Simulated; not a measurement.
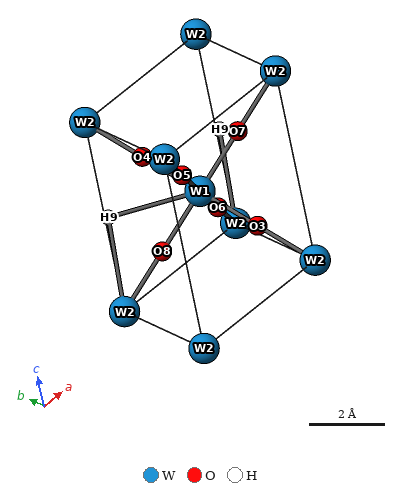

**Figure 1.** The structure as given in the input (ball-and-stick view of the cell of the calculation, seen slightly off an axis; atoms are numbered from 1 in the order of the input).

# W2HO6: a failed or faulty run and its cure

System: W2HO6 (defect cell, 9 atoms in the cell).
Method of run 1: DFT, PBEsol, plane waves, PAW, PAW set soft_1, no spin polarisation.

The structure derives from a Materials Project entry. Some settings of this run were made unusual or wrong on purpose. Text and figures count atoms from 1; the logs count them from 0 in places.

### Input, run 1
```yaml
crystal:
  lattice:
    - [-3.7997784266, 3.7997784266, 0.0]
    - [0.0, 3.7997784266, -3.7997784266]
    - [-3.7997784266, 0.0, -3.7997784266]
  atoms:
    - { symbol: W, position: [0.5, 0.5, 0.5] }
    - { symbol: W, position: [0.0, 0.0, 1.0] }
    - { symbol: O, position: [0.75, 0.25, 0.25] }
    - { symbol: O, position: [0.25, 0.75, 0.75] }
    - { symbol: O, position: [0.25, 0.25, 0.75] }
    - { symbol: O, position: [0.75, 0.75, 0.25] }
    - { symbol: O, position: [0.75, 0.25, 0.75] }
    - { symbol: O, position: [0.25, 0.75, 0.25] }
    - { symbol: H, position: [-0.0416666667, 0.875, 0.5416666667] }
basis:
  ecutwfc: 420
kpoints:
  mp_grid: { grid: [1, 1, 1] }
hamiltonian:
  xc: pbesol
  pseudopotentials: { kind: paw, paw: { folder: soft_1 } }
scf:
  occupations: { method: gaussian, width: 0.05 }
  max_iter: 100
output:
  forces: true
  eigenvalues: true
  stress: true
```

Launched with:
```bash
dft run input.yaml --threads 4 --pin off --max-ram 8192MiB --backend cpu --events-out ev --progress --plain --runs-dir out
```

Hardware: 4 threads of Arm Neoverse V2, 24 GiB of memory available, shared host.

### Output, shortened to warnings, some set-up lines, iterations and results (run 1)
```
Warning: [file] the record states the generating functional pbe (its physics header spells it `PBE`), which answers neither for hamiltonian.xc's functional nor for the pbesol family's — results may be inconsistent (PPs are generated against a specific XC)
Warning: [file] the record states the generating functional pbe (its physics header spells it `PBE`), which answers neither for hamiltonian.xc's functional nor for the pbesol family's — results may be inconsistent (PPs are generated against a specific XC)
Warning: [file] the record states the generating functional pbe (its physics header spells it `PBE`), which answers neither for hamiltonian.xc's functional nor for the pbesol family's — results may be inconsistent (PPs are generated against a specific XC)
Basis set: ecut = 420 eV, 2109 PW (Γ), exchange–correlation on 72×72×72 points (8 copies of the dense FFT grid, shifted against one another)
Symmetry: 2 space group operations
k-points: 1
Initial density: superposition of atomic densities (chi_scale 0.1, normalization cell, long waves kept (reshape's long-wave potential 0.00 eV rms))
[...]
SCF iter   1: F=—  HF=-23891.303424 eV  |F-HF|=—  |Δ(HF+E_count)|=         —  Δρ=1.58e-1  dr2=2.67e1  ethr=3.10e-3  ⟨swp⟩=7.0  Hψ=149  notcnv=0
SCF iter   2: F=—  HF=-23906.841900 eV  |F-HF|=—  |Δ(HF+E_count)|=    1.55e1  Δρ=3.93e-1  dr2=1.40e2  ethr=3.10e-3  ⟨swp⟩=5.0  Hψ=151  notcnv=0  defer=1  recentre
SCF iter   3: F=—  HF=-23885.706372 eV  |F-HF|=—  |Δ(HF+E_count)|=    2.11e1  Δρ=7.76e-2  dr2=7.42e0  ethr=3.10e-3  ⟨swp⟩=4.0  Hψ=113  notcnv=0  defer=1
SCF iter   4: F=—  HF=-23884.593637 eV  |F-HF|=—  |Δ(HF+E_count)|=    1.11e0  Δρ=5.48e-2  dr2=3.08e0  ethr=3.10e-3  ⟨swp⟩=2.0  Hψ=75  notcnv=0  defer=1
SCF iter   5: F=—  HF=-23884.498150 eV  |F-HF|=—  |Δ(HF+E_count)|=   9.55e-2  Δρ=1.14e-1  dr2=1.49e1  ethr=3.10e-3  ⟨swp⟩=2.0  Hψ=67  notcnv=0  recentre
[... 22 lines ...]
SCF iter  28: F=—  HF=-23884.152549 eV  |F-HF|=—  |Δ(HF+E_count)|=   1.67e-8  Δρ=3.34e-5  dr2=1.22e-6  ethr=2.83e-9  ⟨swp⟩=1.0  Hψ=41  notcnv=0  defer=1
SCF iter  29: F=—  HF=-23884.152549 eV  |F-HF|=—  |Δ(HF+E_count)|=   3.95e-8  Δρ=2.78e-5  dr2=8.03e-7  ethr=1.87e-9  ⟨swp⟩=1.0  Hψ=41  notcnv=0  defer=1
SCF iter  30: F=—  HF=-23884.152549 eV  |F-HF|=—  |Δ(HF+E_count)|=   9.11e-9  Δρ=1.86e-5  dr2=3.31e-7  ethr=1.24e-9  ⟨swp⟩=1.0  Hψ=41  notcnv=0  defer=1
SCF iter  31: F=-23884.152549 eV  HF=-23884.152549 eV  |F-HF|=1.66e-9  |Δ(HF+E_count)|=   1.27e-8  Δρ=6.58e-6  dr2=2.39e-8  ethr=1.54e-10  ⟨swp⟩=8.0  Hψ=153  notcnv=0
SCF 1 converged in 31 iterations: F = -23884.152549 eV  dr2 = 2.39e-8
SCF converged after 31 iterations
Free energy (F): -23884.152549 eV
Harris-Foulkes:  -23884.152549 eV  (|F-HF|=1.66e-9)
Internal energy: -23884.045516 eV  (E = F + TS)
E sigma→0 (E₀):  -23884.099032 eV
Entropy (-TS):   -0.107033 eV (-11.893 meV/atom)
Fermi energy:    6.968957 eV
--- Per-component energies (eV) ---
  E_band       = -644.440820
  E_kinetic    = 1865.973706
  E_local      = -5276.616451  (includes V_loc(G=0)·N_el)
  E_nonlocal   = 277.965899
  E_hartree    = 2043.891076
  E_xc         = -955.240877
  E_vxc        = -1005.099468  (∫ρ·V_xc dr)
  E_paw        = -17849.380370  (= ΣΔE_a)
  E_vpaw       = -594.449087  (= ΣTr[D̂ρ^β])
  E_aug_tail   = 0.004595  (compensation charges beyond the density's cutoff)
  E_ewald      = -3991.298536
  E_core_change = 0.655443  (= ΣΔE_core)
  E_smearing   = -0.107033  (= −TS)
  E_closure    = -0.000000  (closes the sum)
  Σ components = -23884.152549   (vs F -23884.152549, Δ=0.00e0)
--- Forces (eV/Å), atoms counted from 1 ---
  atom   1  W     -2.59835484     0.18232452    -0.06039494
  atom   2  W      2.59835484     0.18232452    -0.06039494
  atom   3  O     -1.40543682    -0.23931670     0.22792049
  atom   4  O      1.40543682    -0.23931670     0.22792049
  atom   5  O     -0.16233054     0.04412671     0.05971858
  atom   6  O      0.16233054     0.04412671     0.05971858
  atom   7  O      0.00000000    -0.02678256     0.47947954
  atom   8  O      0.00000000    -1.16639955    -3.68264403
  atom   9  H      0.00000000     1.21887646     2.74864870
  max |Σ_I F_I| component: 3.66e-5 eV/Å
--- Stress (GPa, compression-positive) ---
       26.208013       0.000000       0.000000
        0.000000      19.254690      -2.665920
        0.000000      -2.665919      19.734630
  P = ⅓ Tr σ = 21.7324 GPa (217.324 kbar)
```

What should be changed in this input?

Answer. This input holds a deliberate fault: one k-point for a small cell (`kpoints.mp_grid.grid`). One point cannot sample the zone of a small cell. The run converged all the same; its numbers are those of the faulty input and shouldn't be used. Warnings of the run: the PAW datasets were made with another functional.

A run of the same system that converges differs from this input as follows (lines with − go, lines with + come):
```diff
-  mp_grid: { grid: [1, 1, 1] }
+  mp_grid: { grid: [6, 6, 6] }
-  max_iter: 100
```

### Output, shortened to warnings, some set-up lines, iterations and results (run 2)
```
Warning: [file] the record states the generating functional pbe (its physics header spells it `PBE`), which answers neither for hamiltonian.xc's functional nor for the pbesol family's — results may be inconsistent (PPs are generated against a specific XC)
Warning: [file] the record states the generating functional pbe (its physics header spells it `PBE`), which answers neither for hamiltonian.xc's functional nor for the pbesol family's — results may be inconsistent (PPs are generated against a specific XC)
Warning: [file] the record states the generating functional pbe (its physics header spells it `PBE`), which answers neither for hamiltonian.xc's functional nor for the pbesol family's — results may be inconsistent (PPs are generated against a specific XC)
Basis set: ecut = 420 eV, 2109 PW (Γ), exchange–correlation on 72×72×72 points (8 copies of the dense FFT grid, shifted against one another)
Symmetry: 2 space group operations
k-points: 68 of 216 (time reversal used)
Initial density: superposition of atomic densities (chi_scale 0.1, normalization cell, long waves kept (reshape's long-wave potential 0.00 eV rms))
[...]
SCF iter   1: F=—  HF=-23898.549092 eV  |F-HF|=—  |Δ(HF+E_count)|=         —  Δρ=1.08e-1  dr2=1.25e1  ethr=3.10e-3  ⟨swp⟩=6.2  Hψ=10685  notcnv=0
SCF iter   2: F=—  HF=-23899.785904 eV  |F-HF|=—  |Δ(HF+E_count)|=    1.24e0  Δρ=1.48e-1  dr2=2.05e1  ethr=3.10e-3  ⟨swp⟩=4.0  Hψ=7069  notcnv=0  defer=147
SCF iter   3: F=—  HF=-23895.763631 eV  |F-HF|=—  |Δ(HF+E_count)|=    4.02e0  Δρ=1.97e-2  dr2=2.79e-1  ethr=3.10e-3  ⟨swp⟩=2.9  Hψ=5691  notcnv=0  defer=157
SCF iter   4: F=—  HF=-23895.715814 eV  |F-HF|=—  |Δ(HF+E_count)|=   4.78e-2  Δρ=4.01e-3  dr2=1.50e-2  ethr=4.29e-4  ⟨swp⟩=2.1  Hψ=4792  notcnv=0  defer=159
SCF iter   5: F=—  HF=-23895.714323 eV  |F-HF|=—  |Δ(HF+E_count)|=   1.49e-3  Δρ=1.44e-3  dr2=1.76e-3  ethr=2.31e-5  ⟨swp⟩=2.0  Hψ=4630  notcnv=0  defer=159
SCF iter   6: F=—  HF=-23895.714324 eV  |F-HF|=—  |Δ(HF+E_count)|=   5.54e-7  Δρ=7.75e-4  dr2=7.02e-4  ethr=2.71e-6  ⟨swp⟩=2.0  Hψ=4334  notcnv=0  defer=159
SCF iter   7: F=—  HF=-23895.714291 eV  |F-HF|=—  |Δ(HF+E_count)|=   3.28e-5  Δρ=4.97e-4  dr2=3.00e-4  ethr=1.08e-6  ⟨swp⟩=2.0  Hψ=4007  notcnv=0  defer=159
SCF iter   8: F=—  HF=-23895.714261 eV  |F-HF|=—  |Δ(HF+E_count)|=   3.01e-5  Δρ=2.48e-4  dr2=7.47e-5  ethr=4.62e-7  ⟨swp⟩=2.0  Hψ=3795  notcnv=0  defer=159
SCF iter   9: F=—  HF=-23895.714292 eV  |F-HF|=—  |Δ(HF+E_count)|=   3.09e-5  Δρ=5.89e-5  dr2=3.37e-6  ethr=1.15e-7  ⟨swp⟩=1.4  Hψ=2750  notcnv=0  defer=159
SCF iter  10: F=—  HF=-23895.714292 eV  |F-HF|=—  |Δ(HF+E_count)|=   1.09e-7  Δρ=1.87e-5  dr2=3.21e-7  ethr=5.19e-9  ⟨swp⟩=2.0  Hψ=3858  notcnv=0  defer=159
SCF iter  11: F=-23895.714292 eV  HF=-23895.714292 eV  |F-HF|=2.63e-8  |Δ(HF+E_count)|=   7.14e-8  Δρ=6.87e-6  dr2=4.97e-8  ethr=1.54e-10  ⟨swp⟩=10.8  Hψ=11649  notcnv=0
SCF 1 converged in 11 iterations: F = -23895.714292 eV  dr2 = 4.97e-8
SCF converged after 11 iterations
Free energy (F): -23895.714292 eV
Harris-Foulkes:  -23895.714292 eV  (|F-HF|=2.63e-8)
Internal energy: -23895.709802 eV  (E = F + TS)
E sigma→0 (E₀):  -23895.712047 eV
Entropy (-TS):   -0.004490 eV (-0.499 meV/atom)
Fermi energy:    7.930531 eV
--- Per-component energies (eV) ---
  E_band       = -674.413249
  E_kinetic    = 1849.834870
  E_local      = -5251.876780  (includes V_loc(G=0)·N_el)
  E_nonlocal   = 272.406824
  E_hartree    = 2024.938429
  E_xc         = -956.367777
  E_vxc        = -1006.645377  (∫ρ·V_xc dr)
  E_paw        = -17844.006612  (= ΣΔE_a)
  E_vpaw       = -588.018256  (= ΣTr[D̂ρ^β])
  E_aug_tail   = 0.004337  (compensation charges beyond the density's cutoff)
  E_ewald      = -3991.298536
  E_core_change = 0.655443  (= ΣΔE_core)
  E_smearing   = -0.004490  (= −TS)
  E_closure    = -0.000000  (closes the sum)
  Σ components = -23895.714292   (vs F -23895.714292, Δ=0.00e0)
--- Forces (eV/Å), atoms counted from 1 ---
  atom   1  W     -1.78979823     0.07198732     0.19667812
  atom   2  W      1.78979823     0.07198732     0.19667812
  atom   3  O     -0.47586685    -0.21114263    -0.08796698
  atom   4  O      0.47586685    -0.21114263    -0.08796698
  atom   5  O     -0.00231465    -0.01949783     0.00268424
  atom   6  O      0.00231465    -0.01949783     0.00268424
  atom   7  O      0.00000000    -0.06985310     0.16400042
  atom   8  O      0.00000000    -0.69825489    -1.53988708
  atom   9  H      0.00000000     1.08542258     1.15313085
  max |Σ_I F_I| component: 3.50e-5 eV/Å
--- Stress (GPa, compression-positive) ---
        6.834756       0.000000       0.000000
        0.000000      -0.360521      -1.084855
        0.000000      -1.084854       2.692582
  P = ⅓ Tr σ = 3.0556 GPa (30.556 kbar)
```

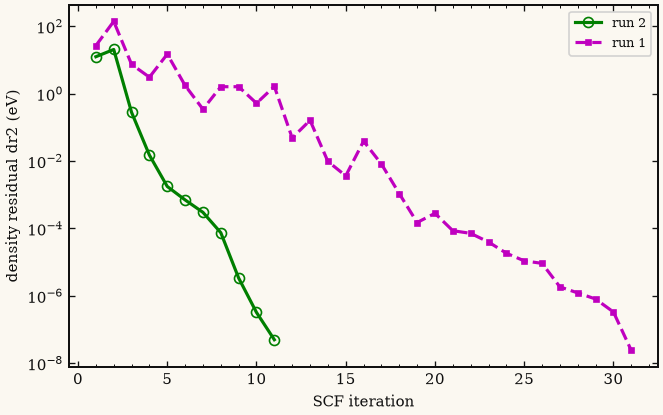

**Figure 2.** Convergence of the two runs: density residual dr2 against the SCF iteration. Run 2 takes 11 iterations in all, and run 1 takes 31.

### The two runs side by side

| quantity | run 1 | run 2 |
| --- | --- | --- |
| outcome | converged | converged |
| free energy per atom (eV) | −2653.7947 | −2655.0794 |
| energy per atom, smearing taken to zero (eV) | −2653.7888 | −2655.0791 |
| gap on the mesh (eV) | 0.00 | 0.00 |
| largest force (eV/Å) | 3.863 | 1.802 |
| SCF iterations | 31 | 11 |
| irreducible k-points | 1 | 68 |
| plane waves at Γ | 2109 | 2109 |
| wall time (shared host) | 0.9 s | 8.1 s |

The free energy of run 2 is 1284.6 meV per atom lower, which comes mainly from the change of mesh; a solver setting shouldn't move a converged energy. The largest force goes from 3.863 to 1.802 eV/Å. The SCF takes 11 iterations against 31. The irreducible k-points go from 1 to 68.

Notes on run 2: Warnings of the run: the PAW datasets were made with another functional. Spin–orbit coupling is left out, which matters for W. The cell holds an odd number of electrons but the run has no spin polarisation.
